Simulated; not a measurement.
**What a change does: single-point calculation on Zr₆Al₂Fe**

System: Zr₆Al₂Fe (9 atoms in the cell).
Method of run 1: DFT PBE, scalar-relativistic, plane waves, PAW, spin-polarised.

The structure derives from an entry of the Crystallography Open Database. Text and figures count atoms from 1; the logs count them from 0 in places.

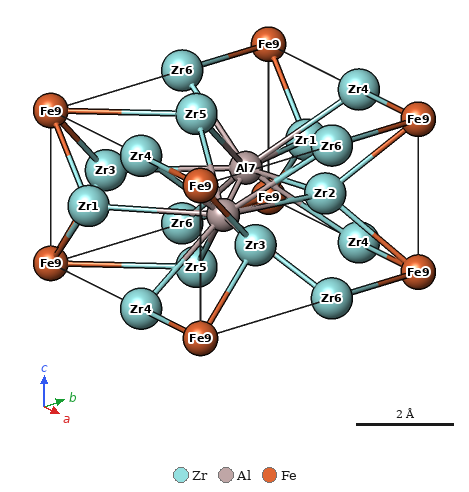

**Figure 1.** The input geometry (ball-and-stick view of the cell of the calculation, seen slightly off an axis; atoms are numbered from 1 in the order of the input). An atom can appear more than once, as a periodic image.

**The input, run 1**
```yaml
crystal:
  lattice:
    - [7.6473517686, 0.0, 0.0]
    - [-3.8236758843, 6.6228009034, 0.0]
    - [0.0, 0.0, 3.2443339791]
  atoms:
    - { symbol: Zr, position: [0.2531, 0.0, 0.5] }
    - { symbol: Zr, position: [0.7469, 0.7469, 0.5] }
    - { symbol: Zr, position: [0.0, 0.2531, 0.5] }
    - { symbol: Zr, position: [0.6035, 0.0, 0.0], spin: 0.01 }
    - { symbol: Zr, position: [0.3965, 0.3965, 0.0], spin: 0.01 }
    - { symbol: Zr, position: [0.0, 0.6035, 0.0], spin: 0.01 }
    - { symbol: Al, position: [0.3333333333, 0.6666666667, 0.5] }
    - { symbol: Al, position: [0.6666666667, 0.3333333333, 0.5] }
    - { symbol: Fe, position: [0.0, 0.0, 0.0], spin: 0.07 }
magnetization:
  spin_polarized: true
basis:
  ecutwfc: 420
  fft_grid_basis: typed
kpoints:
  mp_grid: { grid: [6, 6, 10] }
hamiltonian:
  xc: pbe
  pseudopotentials: { kind: paw }
scf:
  occupations: { method: gaussian, width: 0.05 }
output:
  forces: true
  stress: true
  eigenvalues: true
  bader: true
  write_density: true
  volumetric_format: npy
  populations: true
  elf: true
```

Command:
```bash
dft run input.yaml --threads 2 --pin off --max-ram 4096MiB --backend cpu --events-out ev --progress --plain --runs-dir out
```

Hardware: 2 threads of Arm Neoverse N1, 98 GiB of memory available, shared host.

**Output, shortened to warnings, some set-up lines, iterations and results (run 1)**
```
WARN: the starting moments were not kept: the SCF closed with an absolute magnetisation of 1.0e-4 μB, where they sum to 0.1 μB in size (4 sites). That is at most 0.1 of that sum. Measured as dr2_m measures the in/out step, that magnetisation stands 5.8e-10 eV from none, at or under the dr2_threshold of 1.0e-7 eV: it is no larger than a step whose dr2_m would equal this threshold. The system may …
Basis set: ecut = 420 eV, 3209 PW (Γ), exchange–correlation on 108×108×48 points (8 copies of the dense FFT grid, shifted against one another)
Symmetry: 12 space group operations
k-points: 42 of 360 (time reversal used)
Initial density: superposition of atomic densities (chi_scale 0.1, normalization cell, long waves kept (reshape's long-wave potential 0.04 eV rms))
[...]
SCF iter   1: F=—  HF=-30663.111712 eV  |F-HF|=—  |Δ(HF+E_count)|=         —  Δρ=4.79e-2 (↑4.79e-2 ↓4.58e-2)  dr2=1.39e1  dr2_m=1.95e-3  M=0.027 μB ∫|m|=0.045 μB  β_m=0.30  …
SCF iter   2: F=—  HF=-30659.249466 eV  |F-HF|=—  |Δ(HF+E_count)|=    3.86e0  Δρ=1.25e-2 (↑1.25e-2 ↓1.25e-2)  dr2=1.21e0  dr2_m=5.45e-4  M=0.037 μB ∫|m|=0.049 μB  β_m=0.31  …
SCF iter   3: F=—  HF=-30659.474633 eV  |F-HF|=—  |Δ(HF+E_count)|=   2.25e-1  Δρ=1.01e-2 (↑9.89e-3 ↓1.01e-2)  dr2=7.52e-1  dr2_m=1.55e-4  M=0.039 μB ∫|m|=0.053 μB  β_m=0.65  …
SCF iter   4: F=—  HF=-30660.542681 eV  |F-HF|=—  |Δ(HF+E_count)|=    1.07e0  Δρ=9.12e-3 (↑8.07e-3 ↓9.12e-3)  dr2=7.87e-1  dr2_m=4.51e-4  M=0.024 μB ∫|m|=0.038 μB  β_m=0.83  …
SCF iter   5: F=—  HF=-30660.616614 eV  |F-HF|=—  |Δ(HF+E_count)|=   7.39e-2  Δρ=4.52e-3 (↑4.52e-3 ↓4.36e-3)  dr2=1.02e-1  dr2_m=1.18e-5  M=0.005 μB ∫|m|=0.012 μB  β_m=0.91  …
SCF iter   6: F=—  HF=-30660.637468 eV  |F-HF|=—  |Δ(HF+E_count)|=   2.09e-2  Δρ=1.86e-3 (↑1.86e-3 ↓1.64e-3)  dr2=2.00e-2  dr2_m=1.92e-5  M=0.007 μB ∫|m|=0.013 μB  β_m=0.96  …
SCF iter   7: F=—  HF=-30660.640244 eV  |F-HF|=—  |Δ(HF+E_count)|=   2.78e-3  Δρ=2.98e-4 (↑2.98e-4 ↓1.88e-4)  dr2=6.21e-4  dr2_m=5.17e-6  M=0.007 μB ∫|m|=0.012 μB  β_m=0.98  …
SCF iter   8: F=—  HF=-30660.640386 eV  |F-HF|=—  |Δ(HF+E_count)|=   1.42e-4  Δρ=2.00e-4 (↑2.00e-4 ↓2.95e-5)  dr2=8.67e-5  dr2_m=1.21e-5  M=0.004 μB ∫|m|=0.008 μB  β_m=0.99  …
SCF iter   9: F=—  HF=-30660.640359 eV  |F-HF|=—  |Δ(HF+E_count)|=   2.67e-5  Δρ=8.52e-5 (↑1.24e-5 ↓8.52e-5)  dr2=1.57e-5  dr2_m=2.40e-6  M=0.002 μB ∫|m|=0.004 μB  β_m=0.99  …
SCF iter  10: F=—  HF=-30660.640362 eV  |F-HF|=—  |Δ(HF+E_count)|=   3.10e-6  Δρ=4.34e-5 (↑9.39e-6 ↓4.34e-5)  dr2=2.73e-6  dr2_m=9.16e-7  M=0.001 μB ∫|m|=0.002 μB  β_m=1.00  …
SCF iter  11: F=—  HF=-30660.640362 eV  |F-HF|=—  |Δ(HF+E_count)|=   6.76e-8  Δρ=7.17e-6 (↑7.17e-6 ↓2.51e-6)  dr2=4.45e-8  dr2_m=3.29e-8  M=0.000 μB ∫|m|=0.001 μB  β_m=0.98  …
SCF iter  12: F=—  HF=-30660.640362 eV  |F-HF|=—  |Δ(HF+E_count)|=   9.01e-9  Δρ=1.95e-6 (↑8.87e-7 ↓1.95e-6)  dr2=7.98e-9  dr2_m=7.91e-10  M=-0.000 μB ∫|m|=0.000 μB  β_m=0.89 …
SCF iter  13: F=-30660.640362 eV  HF=-30660.640362 eV  |F-HF|=8.95e-8  |Δ(HF+E_count)|=   2.52e-9  Δρ=3.33e-6 (↑3.33e-6 ↓3.16e-6)  dr2=9.25e-8  dr2_m=6.49e-11  M=-0.000 μB …
SCF 1 converged in 13 iterations: F = -30660.640362 eV  dr2 = 9.25e-8
WARN: the starting moments were not kept: the SCF closed with an absolute magnetisation of 1.0e-4 μB, where they sum to 0.1 μB in size (4 sites). That is at most 0.1 of that sum. Measured as dr2_m measures the in/out step, that magnetisation stands 5.8e-10 eV from none, at or under the …
SCF converged after 13 iterations
Magnetization: -0.0001 μB (47.0000 up, 47.0000 down)
Absolute magnetization: 0.0001 μB (∫|ρ↑−ρ↓|, with the PAW one-centre terms)
Spin contamination: 0.0000 ħ² per cell (⟨S²⟩ above its minimum at these occupations)
Per-site moments (μB) at R_I (Å): [(-7.106992861328037e-6, 1.0417368098806665), (-7.1069928612991535e-6, 1.0417368098806667), (-7.1069928613585644e-6, 1.0417368098806665), (-5.761672166833954e-6, 1.176268795486315), (-5.761672166757171e-6, 1.1762687954863151), (-5.761672166769459e-6, …
Free energy (F): -30660.640362 eV
Harris-Foulkes:  -30660.640362 eV  (|F-HF|=8.95e-8)
Internal energy: -30660.626657 eV  (E = F + TS)
E sigma→0 (E₀):  -30660.633510 eV
Entropy (-TS):   -0.013706 eV (-1.523 meV/atom)
Fermi energy:    14.615102 eV
--- Per-component energies (eV) ---
[...]
```

The input of run 2 differs as follows (lines with − go, lines with + come):
```diff
-    - [7.6473517686, 0.0, 0.0]
-    - [-3.8236758843, 6.6228009034, 0.0]
-    - [0.0, 0.0, 3.2443339791]
+    - [7.9207, 0.0, 0.0]
+    - [-3.96035, 6.8595274158, 0.0]
+    - [0.0, 0.0, 3.3603]
+total_charge: 0.5
-  elf: true
```

Predict how the results change.

The total energies belong to different systems, so their difference says nothing on which is more stable or more accurate. The pressure goes from 12.77 to 1.83 GPa. The largest force goes from 0.121 to 0.333 eV/Å. The volume per atom goes from 18.26 to 20.29 Å³. A charged cell is computed with a uniform neutralising background, so its energy and pressure depend on the cell and aren't those of a real crystal. The plane waves at Γ go from 3209 to 3617. On the same kind of shared host run 2 took about 2.2 times as long.

**Output, shortened to warnings, some set-up lines, iterations and results (run 2)**
```
WARN: the starting moments were not kept: the SCF closed with an absolute magnetisation of 1.4e-4 μB, where they sum to 0.1 μB in size (4 sites). That is at most 0.1 of that sum. Measured as dr2_m measures the in/out step, that magnetisation stands 2.7e-9 eV from none, at or under the dr2_threshold of 1.0e-7 eV: it is no larger than a step whose dr2_m would equal this threshold. The system may …
Basis set: ecut = 420 eV, 3617 PW (Γ), exchange–correlation on 108×108×48 points (8 copies of the dense FFT grid, shifted against one another)
Symmetry: 12 space group operations
k-points: 42 of 360 (time reversal used)
Initial density: superposition of atomic densities (chi_scale 0.1, normalization cell, long waves kept (reshape's long-wave potential 0.05 eV rms))
[...]
SCF iter   1: F=—  HF=-30668.402276 eV  |F-HF|=—  |Δ(HF+E_count)|=         —  Δρ=2.69e-2 (↑2.69e-2 ↓2.53e-2)  dr2=4.06e0  dr2_m=1.38e-3  M=0.029 μB ∫|m|=0.052 μB  β_m=0.30  …
SCF iter   2: F=—  HF=-30666.807866 eV  |F-HF|=—  |Δ(HF+E_count)|=    1.59e0  Δρ=1.09e-2 (↑1.08e-2 ↓1.09e-2)  dr2=1.25e0  dr2_m=2.30e-4  M=0.033 μB ∫|m|=0.062 μB  β_m=0.32  …
SCF iter   3: F=—  HF=-30667.122208 eV  |F-HF|=—  |Δ(HF+E_count)|=   3.14e-1  Δρ=8.70e-3 (↑8.50e-3 ↓8.70e-3)  dr2=9.62e-1  dr2_m=2.38e-4  M=0.028 μB ∫|m|=0.057 μB  β_m=0.57  …
SCF iter   4: F=—  HF=-30667.690090 eV  |F-HF|=—  |Δ(HF+E_count)|=   5.68e-1  Δρ=5.66e-3 (↑5.40e-3 ↓5.66e-3)  dr2=4.81e-1  dr2_m=3.68e-5  M=0.019 μB ∫|m|=0.046 μB  β_m=0.68  …
SCF iter   5: F=—  HF=-30667.649261 eV  |F-HF|=—  |Δ(HF+E_count)|=   4.08e-2  Δρ=4.81e-3 (↑4.81e-3 ↓4.70e-3)  dr2=1.44e-1  dr2_m=6.07e-6  M=0.011 μB ∫|m|=0.036 μB  β_m=0.84  …
[... 36 lines ...]
SCF iter  24: F=—  HF=-30667.706709 eV  |F-HF|=—  |Δ(HF+E_count)|=   2.59e-7  Δρ=1.05e-5 (↑1.05e-5 ↓8.37e-6)  dr2=7.01e-7  dr2_m=1.52e-8  M=-0.002 μB ∫|m|=0.002 μB  β_m=0.96  …
SCF iter  25: F=—  HF=-30667.706709 eV  |F-HF|=—  |Δ(HF+E_count)|=   5.25e-8  Δρ=7.59e-6 (↑7.59e-6 ↓6.19e-6)  dr2=4.20e-7  dr2_m=3.04e-9  M=-0.000 μB ∫|m|=0.002 μB  β_m=0.85  …
SCF iter  26: F=-30667.706709 eV  HF=-30667.706709 eV  |F-HF|=8.69e-8  |Δ(HF+E_count)|=   7.08e-9  Δρ=3.68e-6 (↑3.68e-6 ↓2.66e-6)  dr2=8.94e-8  dr2_m=1.19e-9  M=-0.000 μB …
SCF iter  27: F=-30667.706709 eV  HF=-30667.706709 eV  |F-HF|=3.42e-10  |Δ(HF+E_count)|=   8.47e-9  Δρ=4.00e-7 (↑2.31e-7 ↓4.00e-7)  dr2=5.44e-10  dr2_m=7.26e-11  M=-0.000 μB …
SCF 2 converged in 27 iterations: F = -30667.706709 eV  dr2 = 5.44e-10
WARN: the starting moments were not kept: the SCF closed with an absolute magnetisation of 1.4e-4 μB, where they sum to 0.1 μB in size (4 sites). That is at most 0.1 of that sum. Measured as dr2_m measures the in/out step, that magnetisation stands 2.7e-9 eV from none, at or under the dr2_threshold …
SCF converged after 17 iterations
Magnetization: -0.0001 μB (46.7500 up, 46.7500 down)
Absolute magnetization: 0.0001 μB (∫|ρ↑−ρ↓|, with the PAW one-centre terms)
Spin contamination: 0.0000 ħ² per cell (⟨S²⟩ above its minimum at these occupations)
Per-site moments (μB) at R_I (Å): [(-7.483176250703137e-6, 1.078972826102243), (-7.483176250776143e-6, 1.078972826102243), (-7.483176250852726e-6, 1.078972826102243), (-8.867981342858222e-6, 1.2183135456906087), (-8.867981342701831e-6, 1.218313545690609), (-8.867981342617606e-6, 1.218313545690609), …
Free energy (F): -30667.706709 eV
Harris-Foulkes:  -30667.706709 eV  (|F-HF|=3.24e-10)
Internal energy: -30667.692273 eV  (E = F + TS)
E sigma→0 (E₀):  -30667.699491 eV
Entropy (-TS):   -0.014437 eV (-1.604 meV/atom)
Fermi energy:    12.881992 eV
--- Per-component energies (eV) ---
[...]
```

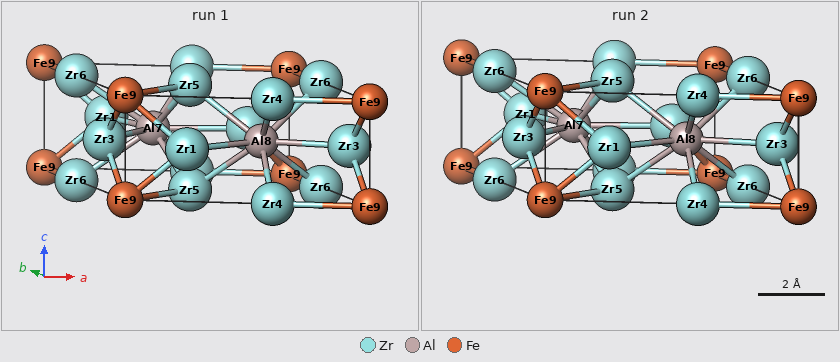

**Figure 2.** The two input geometries at one scale (ball-and-stick view of the cell of the calculation, seen slightly off an axis). No atom moves by more than 0.005 Å relative to the cell. Cell: a = b 7.647 → 7.921 Å (+3.6 %), c 3.244 → 3.360 Å (+3.6 %). Volume +11.1 %. Among the contacts that change: Fe–Zr 3.032 → 3.141 Å, Al–Zr 2.905 → 3.009 Å, Al–Zr 2.852 → 2.953 Å, Fe–Zr 2.525 → 2.616 Å.

**The two runs side by side**

| quantity | run 1 | run 2 |
| --- | --- | --- |
| outcome | converged | converged |
| free energy per atom (eV) | −3406.7378 | −3407.5230 |
| energy per atom, smearing taken to zero (eV) | −3406.7371 | −3407.5222 |
| gap on the mesh (eV) | 0.00 | 0.00 |
| net moment of the cell (μB) | 0.00 | 0.00 |
| absolute moment of the cell (μB) | 0.00 | 0.00 |
| pressure (GPa) | 12.77 | 1.83 |
| volume per atom (Å³) | 18.26 | 20.29 |
| largest force (eV/Å) | 0.121 | 0.333 |
| SCF iterations | 13 | – |
| irreducible k-points | 42 | 42 |
| plane waves at Γ | 3209 | 3617 |
| wall time (shared host) | 3.1 min | 6.8 min |

For both runs: Warnings: some starting moments were not kept. For run 1: The cell is under a pressure of 12.8 GPa at this level, so it is not at its equilibrium volume. For run 2: The cell is charged and computed with a neutralising background, so its energy and pressure depend on the cell and aren't those of a real crystal.
